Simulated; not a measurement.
**Al₄Ga₂BiN₈: single-point calculation**

Al₄Ga₂BiN₈ (defect cell, 15 atoms in the cell), computed with DFT, PBE, plane waves, PAW, spin-polarised.

The structure derives from a Materials Project entry. Some settings of this run were made unusual or wrong on purpose. Figures and captions count atoms from 1; the log counts them from 0 in places.

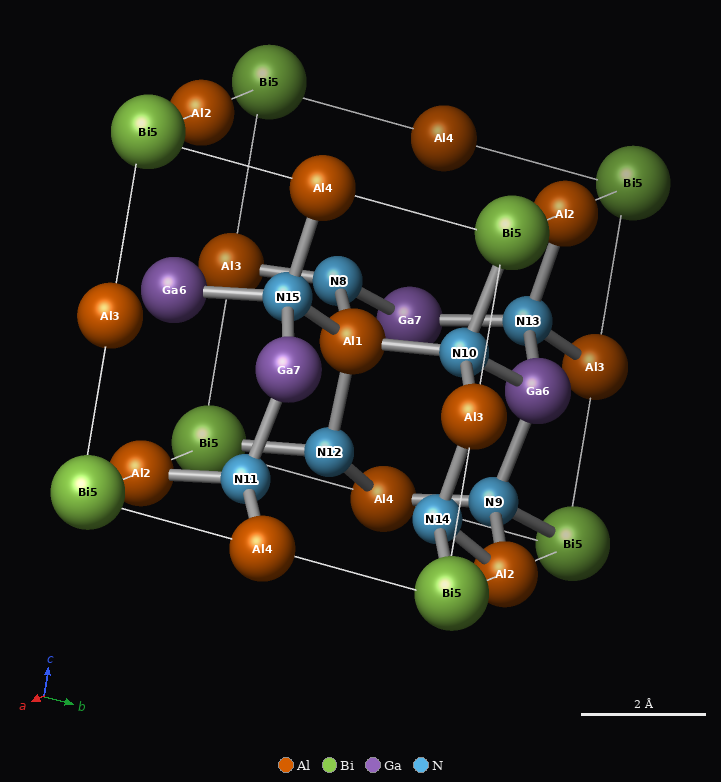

**Figure 1.** The input geometry (ball-and-stick view of the cell of the calculation, seen slightly off an axis; atoms are numbered from 1 in the order of the input).

**Input file**
```yaml
crystal:
  lattice:
    - [3.1682734759, 3.1682734759, -4.4631407588]
    - [-3.1682734759, 3.1682734759, 4.4631407588]
    - [3.1682734759, -3.1682734759, 4.4631407588]
  atoms:
    - { symbol: Al, position: [0.5034727995, 0.4995474359, 0.5029862531] }
    - { symbol: Al, position: [0.4965272005, -0.0004865464, -0.0039253636] }
    - { symbol: Al, position: [0.0034388172, -0.0004865464, 0.5029862531] }
    - { symbol: Al, position: [-0.0034388172, 0.4995474359, -0.0039253636] }
    - { symbol: Bi, position: [0.0, 0.0174789946, 0.0174789946] }
    - { symbol: Ga, position: [0.5, 0.0069518874, 0.5069518874] }
    - { symbol: Ga, position: [0.0, 0.4907855657, 0.4907855657] }
    - { symbol: "N", position: [0.2385083493, 0.3551247601, 0.5936331094] }
    - { symbol: "N", position: [0.2600059328, 0.8675132071, 0.1275191399], spin: 0.32 }
    - { symbol: "N", position: [0.7399940672, 0.8675132071, 0.6075072743], spin: 0.32 }
    - { symbol: "N", position: [0.7614916507, 0.3551247601, 0.1166164108] }
    - { symbol: "N", position: [0.2773402837, 0.4196587445, 0.1423184607], spin: 0.12 }
    - { symbol: "N", position: [0.2449153967, 0.8732898554, 0.6283744587] }
    - { symbol: "N", position: [0.7226597163, 0.864978177, 0.1423184607], spin: 0.12 }
    - { symbol: "N", position: [0.7550846033, 0.383459062, 0.6283744587] }
basis:
  ecutwfc: 420
  xc_grid: 2
kpoints:
  mp_grid: { grid: [1, 1, 1], shift: [0.0, 0.0, 0.0] }
hamiltonian:
  xc: pbe
scf:
  occupations: { method: gaussian, width: 0.02 }
  max_iter: 60
output:
  forces: true
  eigenvalues: true
magnetization:
  spin_polarized: true
```

Machine: 4 threads of AMD EPYC (Zen 4), 16 GiB of memory available, shared host.

Command:
```bash
dft run input.yaml --threads 4 --pin off --max-ram 8192MiB --backend cpu --events-out ev --progress --plain --runs-dir out
```

**Log**
```
Engine: dft, x86_64-unknown-linux-gnu
Pseudopotentials: kind: paw
Pseudopotential: Al, paw, valence charge 3, recommended cutoff 420 eV (normal), Al.paw
Pseudopotential: Bi, paw, valence charge 15, recommended cutoff 420 eV (normal), Bi.paw
Pseudopotential: Ga, paw, valence charge 13, recommended cutoff 420 eV (normal), Ga.paw
Pseudopotential: N, paw, valence charge 5, recommended cutoff 420 eV (normal), N.paw
Functional definition: PBE
  parameter kappa = 0.804
  parameter beta = 0.06672455060314922
  exchange = pbe_x(kappa = kappa, mu = beta*pi^2/3)
  correlation = pbe_c(beta = beta)
Crystal: 15 atoms, lattice volume = 179.203 Å³
Basis set: ecut = 420 eV, 3495 PW (Γ), exchange–correlation on 90×90×90 points (8 copies of the dense FFT grid, shifted against one another)
Bands: 62, of which v1, the nominal top of the filled ones, is band 47 counted from 1 (46 counted from 0)
Symmetry: 4 space group operations
Space group: Imm2 (ITA 44), of the structure as read, at distance tolerance 5.6e-5 Å
Magnetic group: BNS 44.229 (UNI 327), of the structure as read, at distance tolerance 5.6e-5 Å
k-points: 1
Non-local potential: Al, projectors of the file, l = 0: 2, l = 1: 2, l = 2: 1
Non-local potential: Bi, projectors of the file, l = 0: 2, l = 1: 2, l = 2: 2, l = 3: 2
Non-local potential: Ga, projectors of the file, l = 0: 2, l = 1: 2, l = 2: 3, l = 3: 1
Non-local potential: N, projectors of the file, l = 0: 2, l = 1: 2, l = 2: 1
PAW form: soft (Blöchl's): semilocal exchange-correlation on the pseudo side does not see the compensation charge
PAW one-centre angular grid: Al, 110 points (default); XC on 64 Gauss nodes
PAW one-centre angular grid: Bi, 590 points (default); XC on 64 Gauss nodes
PAW one-centre angular grid: Ga, 590 points (default); XC on 64 Gauss nodes
PAW one-centre angular grid: N, 110 points (default); XC on 64 Gauss nodes
Initial density: superposition of atomic densities (chi_scale 0.1, normalization cell, long waves kept (reshape's long-wave potential 0.07 eV rms))
Starting moments: Σ|m| = 0.88 μB on 4 of 15 sites
Initial wavefunctions: pseudopotential atomic-orbital guess
Functional: x = pbe(κ = 0.804, μ = 0.2195149727645171), c = pbe(β = 0.06672455060314922)
SCF iter   1: F=—  HF=-25189.564836 eV  |F-HF|=—  |Δ(HF+E_count)|=         —  Δρ=7.27e-2 (↑6.98e-2 ↓7.27e-2)  dr2=4.12e1  dr2_m=4.24e-1  M=1.000 μB ∫|m|=1.118 μB  β_m=0.30  ethr=3.10e-3  ⟨swp⟩=7.0  Hψ=532  notcnv=0  defer=6
preconditioner: auto → Resta (q_TF=auto, 2.446 Å⁻¹)  ε∞=3.9  [insulator: Δε(μ)=0.144 eV  Ē_g=15.782 eV  σ=0.020 eV  W_gap=1.00  n_scr=58 (ndim 8)  ℏωp=26.8 eV  f_vac=0.000  D(μ)=0.00/eV (n_scr^D=0)  ε∞_Penn≈3.9]
spin=Collinear: Resta preconditioning applied to the charge; magnetization (m = ρ↑ − ρ↓) channel mixes plain (no charge-response kernel on spin).
SCF iter   2: F=—  HF=-25181.532856 eV  |F-HF|=—  |Δ(HF+E_count)|=    8.03e0  Δρ=4.85e-2 (↑4.51e-2 ↓4.85e-2)  dr2=1.74e1  dr2_m=1.17e-1  M=1.000 μB ∫|m|=1.060 μB  β_m=0.30  ethr=3.10e-3  ⟨swp⟩=3.0  Hψ=284  notcnv=0  defer=20
spin-set hold released at iteration 2 (site moments show no strong build): the magnetisation degrees of freedom join the quasi-Newton model from the next iteration; the mixer history was kept
SCF iter   3: F=—  HF=-25180.043670 eV  |F-HF|=—  |Δ(HF+E_count)|=    1.49e0  Δρ=3.79e-2 (↑3.38e-2 ↓3.79e-2)  dr2=1.07e1  dr2_m=2.32e-1  M=1.000 μB ∫|m|=1.100 μB  β_m=0.29  ethr=3.10e-3  ⟨swp⟩=3.0  Hψ=179  notcnv=0  defer=20
SCF iter   4: F=—  HF=-25178.576713 eV  |F-HF|=—  |Δ(HF+E_count)|=    1.47e0  Δρ=3.68e-2 (↑2.03e-2 ↓3.68e-2)  dr2=3.18e0  dr2_m=6.96e-1  M=2.989 μB ∫|m|=3.001 μB  β_m=0.61  ethr=3.10e-3  ⟨swp⟩=2.0  Hψ=192  notcnv=0  defer=20
SCF iter   5: F=—  HF=-25178.570462 eV  |F-HF|=—  |Δ(HF+E_count)|=   6.25e-3  Δρ=1.47e-2 (↑1.47e-2 ↓1.15e-2)  dr2=4.22e-1  dr2_m=1.76e-1  M=3.000 μB ∫|m|=3.040 μB  β_m=0.70  ethr=3.10e-3  ⟨swp⟩=2.0  Hψ=155  notcnv=0  defer=20
SCF iter   6: F=—  HF=-25178.723286 eV  |F-HF|=—  |Δ(HF+E_count)|=   1.53e-1  Δρ=1.82e-2 (↑3.63e-3 ↓1.82e-2)  dr2=6.24e-1  dr2_m=1.51e-1  M=3.000 μB ∫|m|=3.108 μB  β_m=0.73  ethr=4.54e-4  ⟨swp⟩=3.5  Hψ=233  notcnv=0  defer=16
SCF iter   7: F=—  HF=-25178.815995 eV  |F-HF|=—  |Δ(HF+E_count)|=   9.27e-2  Δρ=2.33e-2 (↑2.55e-3 ↓2.33e-2)  dr2=1.40e0  dr2_m=1.98e-1  M=3.000 μB ∫|m|=3.150 μB  β_m=0.87  ethr=4.54e-4  ⟨swp⟩=2.0  Hψ=162  notcnv=0  defer=16
SCF iter   8: F=—  HF=-25178.840867 eV  |F-HF|=—  |Δ(HF+E_count)|=   2.49e-2  Δρ=1.09e-2 (↑7.74e-3 ↓1.09e-2)  dr2=7.58e-1  dr2_m=3.18e-2  M=3.000 μB ∫|m|=3.184 μB  β_m=0.85  ethr=4.54e-4  ⟨swp⟩=2.0  Hψ=198  notcnv=0  defer=16
SCF iter   9: F=—  HF=-25178.776511 eV  |F-HF|=—  |Δ(HF+E_count)|=   6.44e-2  Δρ=8.02e-3 (↑5.76e-3 ↓8.02e-3)  dr2=4.13e-1  dr2_m=1.56e-2  M=3.000 μB ∫|m|=3.178 μB  β_m=0.78  ethr=4.54e-4  ⟨swp⟩=2.0  Hψ=128  notcnv=0  defer=16
SCF iter  10: F=—  HF=-25178.728098 eV  |F-HF|=—  |Δ(HF+E_count)|=   4.84e-2  Δρ=5.10e-3 (↑3.49e-3 ↓5.10e-3)  dr2=1.65e-1  dr2_m=5.51e-3  M=3.000 μB ∫|m|=3.159 μB  β_m=0.73  ethr=4.44e-4  ⟨swp⟩=2.0  Hψ=118  notcnv=0  defer=16
SCF iter  11: F=—  HF=-25178.818185 eV  |F-HF|=—  |Δ(HF+E_count)|=   9.01e-2  Δρ=4.04e-2 (↑1.05e-3 ↓4.04e-2)  dr2=3.77e0  dr2_m=6.84e-1  M=3.000 μB ∫|m|=3.169 μB  β_m=0.22  ethr=1.77e-4  ⟨swp⟩=4.0  Hψ=197  notcnv=0  defer=15  recentre
SCF iter  12: F=—  HF=-25178.719305 eV  |F-HF|=—  |Δ(HF+E_count)|=   9.89e-2  Δρ=3.09e-3 (↑1.39e-3 ↓3.09e-3)  dr2=3.77e-2  dr2_m=2.41e-3  M=3.000 μB ∫|m|=3.135 μB  β_m=0.43  ethr=1.77e-4  ⟨swp⟩=3.0  Hψ=190  notcnv=0  defer=12
SCF iter  13: F=—  HF=-25178.723715 eV  |F-HF|=—  |Δ(HF+E_count)|=   4.41e-3  Δρ=5.29e-3 (↑4.31e-4 ↓5.29e-3)  dr2=6.14e-2  dr2_m=1.10e-2  M=3.000 μB ∫|m|=3.122 μB  β_m=0.54  ethr=4.06e-5  ⟨swp⟩=2.0  Hψ=197  notcnv=0  defer=16
SCF iter  14: F=—  HF=-25178.726078 eV  |F-HF|=—  |Δ(HF+E_count)|=   2.36e-3  Δρ=6.82e-3 (↑3.09e-4 ↓6.82e-3)  dr2=7.57e-2  dr2_m=1.95e-2  M=3.000 μB ∫|m|=3.115 μB  β_m=0.47  ethr=4.06e-5  ⟨swp⟩=1.5  Hψ=115  notcnv=0  defer=16
SCF iter  15: F=-25178.731941 eV  HF=-25178.733941 eV  |F-HF|=2.00e-3  |Δ(HF+E_count)|=   7.86e-3  Δρ=4.08e-3 (↑3.61e-4 ↓4.08e-3)  dr2=1.52e-2  dr2_m=7.43e-3  M=3.000 μB ∫|m|=3.118 μB  β_m=0.83  ethr=4.06e-5  ⟨swp⟩=2.0  Hψ=182  notcnv=0  defer=16
SCF iter  16: F=-25178.683673 eV  HF=-25178.738473 eV  |F-HF|=5.48e-2  |Δ(HF+E_count)|=   4.53e-3  Δρ=4.80e-3 (↑7.90e-4 ↓4.80e-3)  dr2=7.11e-2  dr2_m=8.02e-3  M=3.000 μB ∫|m|=3.117 μB  β_m=0.83  ethr=1.64e-5  ⟨swp⟩=2.0  Hψ=183  notcnv=0  defer=16  recentre
SCF iter  17: F=-25178.737013 eV  HF=-25178.750311 eV  |F-HF|=1.33e-2  |Δ(HF+E_count)|=   1.18e-2  Δρ=4.94e-3 (↑8.47e-4 ↓4.94e-3)  dr2=2.96e-2  dr2_m=9.56e-3  M=3.000 μB ∫|m|=3.131 μB  β_m=0.34  ethr=1.64e-5  ⟨swp⟩=2.0  Hψ=204  notcnv=0  defer=16
SCF iter  18: F=-25178.754329 eV  HF=-25178.754207 eV  |F-HF|=1.21e-4  |Δ(HF+E_count)|=   3.90e-3  Δρ=8.15e-4 (↑3.08e-4 ↓8.15e-4)  dr2=5.04e-4  dr2_m=4.38e-4  M=3.000 μB ∫|m|=3.134 μB  β_m=0.69  ethr=1.64e-5  ⟨swp⟩=2.0  Hψ=222  notcnv=0  defer=16
SCF iter  19: F=-25178.754574 eV  HF=-25178.754562 eV  |F-HF|=1.24e-5  |Δ(HF+E_count)|=   3.54e-4  Δρ=3.68e-4 (↑1.68e-4 ↓3.68e-4)  dr2=1.20e-4  dr2_m=9.92e-5  M=3.000 μB ∫|m|=3.134 μB  β_m=0.84  ethr=5.42e-7  ⟨swp⟩=2.0  Hψ=207  notcnv=0  defer=16
SCF iter  20: F=-25178.754579 eV  HF=-25178.754620 eV  |F-HF|=4.03e-5  |Δ(HF+E_count)|=   5.80e-5  Δρ=4.28e-4 (↑7.11e-5 ↓4.28e-4)  dr2=1.72e-4  dr2_m=7.23e-5  M=3.000 μB ∫|m|=3.134 μB  β_m=0.73  ethr=1.29e-7  ⟨swp⟩=2.0  Hψ=192  notcnv=0  defer=16
SCF iter  21: F=-25178.753777 eV  HF=-25178.754159 eV  |F-HF|=3.81e-4  |Δ(HF+E_count)|=   4.61e-4  Δρ=1.31e-3 (↑3.82e-5 ↓1.31e-3)  dr2=1.77e-3  dr2_m=7.24e-4  M=3.000 μB ∫|m|=3.135 μB  β_m=0.73  ethr=1.29e-7  ⟨swp⟩=3.0  Hψ=255  notcnv=0  defer=16  recentre
SCF iter  22: F=-25178.754656 eV  HF=-25178.754666 eV  |F-HF|=9.21e-6  |Δ(HF+E_count)|=   5.07e-4  Δρ=5.27e-5 (↑3.51e-5 ↓5.27e-5)  dr2=1.12e-5  dr2_m=6.86e-7  M=3.000 μB ∫|m|=3.134 μB  β_m=0.66  ethr=1.29e-7  ⟨swp⟩=3.0  Hψ=245  notcnv=0  defer=16
SCF iter  23: F=-25178.754663 eV  HF=-25178.754664 eV  |F-HF|=1.02e-7  |Δ(HF+E_count)|=   2.12e-6  Δρ=1.96e-5 (↑1.10e-5 ↓1.96e-5)  dr2=8.34e-7  dr2_m=1.96e-7  M=3.000 μB ∫|m|=3.134 μB  β_m=0.80  ethr=1.21e-8  ⟨swp⟩=2.0  Hψ=187  notcnv=0  defer=16
SCF iter  24: F=-25178.754664 eV  HF=-25178.754664 eV  |F-HF|=5.48e-8  |Δ(HF+E_count)|=   2.41e-7  Δρ=5.26e-6 (↑3.62e-6 ↓5.26e-6)  dr2=1.14e-7  dr2_m=8.14e-9  M=3.000 μB ∫|m|=3.134 μB  β_m=0.75  ethr=8.97e-10  ⟨swp⟩=2.0  Hψ=191  notcnv=0  defer=16
SCF iter  25: F=-25178.754664 eV  HF=-25178.754664 eV  |F-HF|=1.16e-9  |Δ(HF+E_count)|=   5.62e-9  Δρ=2.27e-6 (↑1.31e-6 ↓2.27e-6)  dr2=1.21e-8  dr2_m=2.52e-9  M=3.000 μB ∫|m|=3.134 μB  ethr=1.08e-10  ⟨swp⟩=15.5  Hψ=662  notcnv=0
SCF 1 converged in 25 iterations: F = -25178.754664 eV  dr2 = 1.21e-8
  greatest PAW one-centre occupation: 0.996 electrons in one spin orbital (limit 2), on the Ga atom at site 6 (counted from 0), in its partial waves of l = 2
```

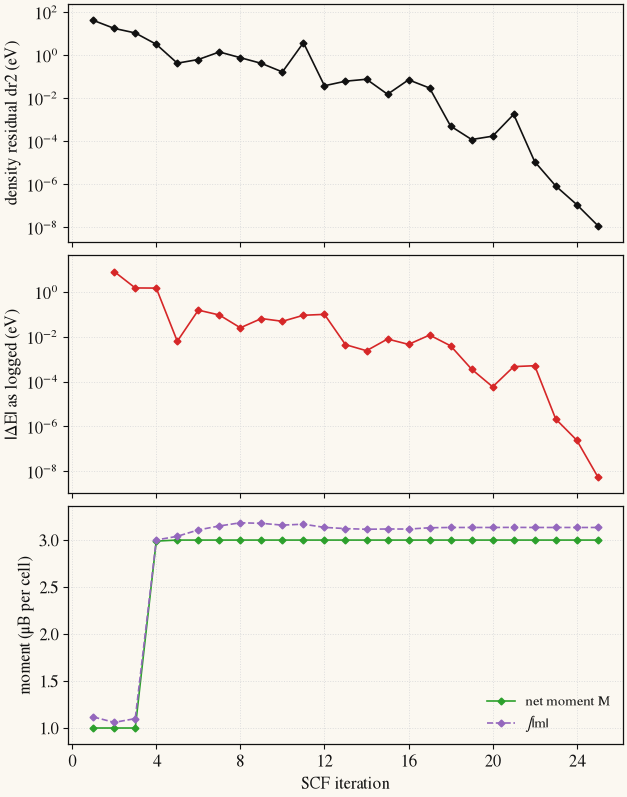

**Figure 2.** Convergence of the self-consistent field: density residual dr2, size of the energy change and magnetic moment against the SCF iteration. The residual falls unevenly and jumps up by a factor of two or more 4 times on the way down. The net moment goes from 1.0 to 3.0 μB per cell.

```
at 2 of the mixer's solves, the last at iteration 15, it left a direction of its history that read negative out of its fit and stepped the other way along it
SCF converged after 25 iterations
Magnetization: 3.0000 μB (48.0000 up, 45.0000 down)
Absolute magnetization: 3.1359 μB (∫|ρ↑−ρ↓|, with the PAW one-centre terms)
Spin contamination: 0.0134 ħ² per cell (⟨S²⟩ above its minimum at these occupations)
Per-site moments (μB) at R_I (Å): [(0.0017528964769396873, 0.7614206211602473), (0.0017528964769396775, 0.7614206211602477), (0.001752896476939566, 0.7614206211602477), (0.001752896476939796, 0.7614206211602476), (0.08662938059360348, 0.858373189869544), (0.002066632273493045, 0.802769999509189), (0.0032375044918776527, 0.7988536936325273), (0.38164213738119496, 0.7614206211602473), (0.09630361026157679, 0.7854354970529656), (0.09630361026157683, 0.7854354970529653), (0.3816421373811951, 0.7614206211602476), (0.5157439791363606, 0.7744878809866974), (0.0030835709372063957, 0.7838806837951), (0.5157439791363612, 0.7744878809866972), (0.0030835709372064486, 0.7838806837951002)]
Free energy (F): -25178.754664 eV
Harris-Foulkes:  -25178.754664 eV  (|F-HF|=1.16e-9)
Internal energy: -25178.754660 eV  (E = F + TS)
E sigma→0 (E₀):  -25178.754662 eV
Entropy (-TS):   -0.000004 eV (-0.000 meV/atom)
Fermi energy:    9.294468 eV
--- Per-component energies (eV) ---
  E_band       = -65.587891
  E_kinetic    = 1721.042657
  E_local      = -7830.782402  (includes V_loc(G=0)·N_el)
  E_nonlocal   = 1828.906486
  E_hartree    = 3256.965446
  E_xc         = -934.556640
  E_vxc        = -994.843438  (∫ρ·V_xc dr)
  E_paw        = -17547.285625  (= ΣΔE_a)
  E_vpaw       = -1303.841945  (= ΣTr[D̂ρ^β])
  E_aug_tail   = 0.000179  (compensation charges beyond the density's cutoff)
  E_ewald      = -5673.044761
  E_smearing   = -0.000004  (= −TS)
  E_closure    = 0.000000  (closes the sum)
  Σ components = -25178.754664   (vs F -25178.754664, Δ=0.00e0)
--- Forces (eV/Å), atoms counted from 1 ---
  atom   1  Al     0.00068423     1.14387920     0.05486613
  atom   2  Al    -0.00068423    -1.14387920     0.05486613
  atom   3  Al     0.00068423    -1.14387920     0.05486613
  atom   4  Al    -0.00068423     1.14387920     0.05486613
  atom   5  Bi     0.00000000     0.00000000    -2.08081514
  atom   6  Ga     0.00000000     0.00000000    -0.81717518
  atom   7  Ga     0.00000000     0.00000000     0.64924929
  atom   8  N     -1.18962810    -0.00000000    -1.11669148
  atom   9  N      0.18515375     0.00000000    -0.51703228
  atom  10  N     -0.18515375     0.00000000    -0.51703228
  atom  11  N      1.18962810     0.00000000    -1.11669148
  atom  12  N      0.00000000     0.72041953     1.93357943
  atom  13  N      0.00000000    -0.02453901     0.71477649
  atom  14  N      0.00000000    -0.72041953     1.93357943
  atom  15  N      0.00000000     0.02453901     0.71477649
  max |Σ_I F_I| component: 1.22e-5 eV/Å
--- Band table (eV) ---
  k-point 0 ↑: bands = ["-14.1445", "-14.1244", "-14.1215", "-13.9352", "-13.9095", "-7.8614", "-6.3224", "-6.2969", "-6.1613", "-5.9253", "-5.8641", "-5.4565", "-5.4119", "-5.3674", "-5.2891", "-5.2098", "-5.1304", "-4.9225", "-4.7512", "-4.3487", "-3.9555", "-3.9352", "-3.7359", "-1.0380", "1.4635", "1.8424", "2.0164", "2.0611", "3.0533", "4.2889", "5.4741", "5.5828", "5.8174", "5.9084", "6.0917", "6.1379", "6.9436", "7.0617", "7.2133", "7.2191", "7.3915", "7.5934", "7.7275", "7.8237", "8.0665", "8.1431", "8.1622", "8.8611", "10.8321", "11.5702", "11.6283", "11.8025", "13.4826", "13.9459", "14.4050", "14.8592", "16.2900", "16.6224", "16.8439", "17.1405", "17.4399", "17.7993"]
  k-point 0 ↓: bands = ["-14.0571", "-14.0359", "-14.0282", "-13.8632", "-13.8407", "-7.5260", "-6.2912", "-6.2831", "-6.0660", "-5.7482", "-5.6445", "-5.4556", "-5.3959", "-5.3637", "-5.2070", "-5.1814", "-4.8363", "-4.4503", "-4.2178", "-4.1224", "-3.6645", "-3.6589", "-3.4763", "-0.6901", "1.5262", "1.9965", "2.1512", "2.1965", "3.2069", "5.0954", "5.7904", "5.7968", "6.0150", "6.2948", "6.3066", "6.3240", "7.2027", "7.3077", "7.4537", "7.4842", "7.6629", "7.6949", "7.9918", "8.0543", "9.2380", "9.3509", "9.3785", "9.6276", "11.0924", "11.6836", "11.8108", "12.0566", "13.6038", "14.1886", "14.5718", "14.9736", "16.6917", "16.7392", "16.8596", "17.2785", "17.6935", "17.9942"]
```

**Outcome**

- outcome: converged
- electrons treated: 93
- free energy: −25178.7547 eV
- Fermi energy: 9.294 eV
- gap on the k-point mesh: 0.11 eV
- net moment of the cell: 3.00 μB
- integrated absolute moment: 3.14 μB
- largest force (length of the vector): 2.081 eV/Å
- wall time: 1.6 s (CPU time 5.5 s)
- peak memory: 0.48 GiB

This input holds a deliberate fault: one k-point for a small cell (`kpoints.mp_grid.grid`). One point cannot sample the zone of a small cell. The program still converged; that alone doesn't make its numbers results for the intended system. Warnings of the run: no lower state was ruled out.
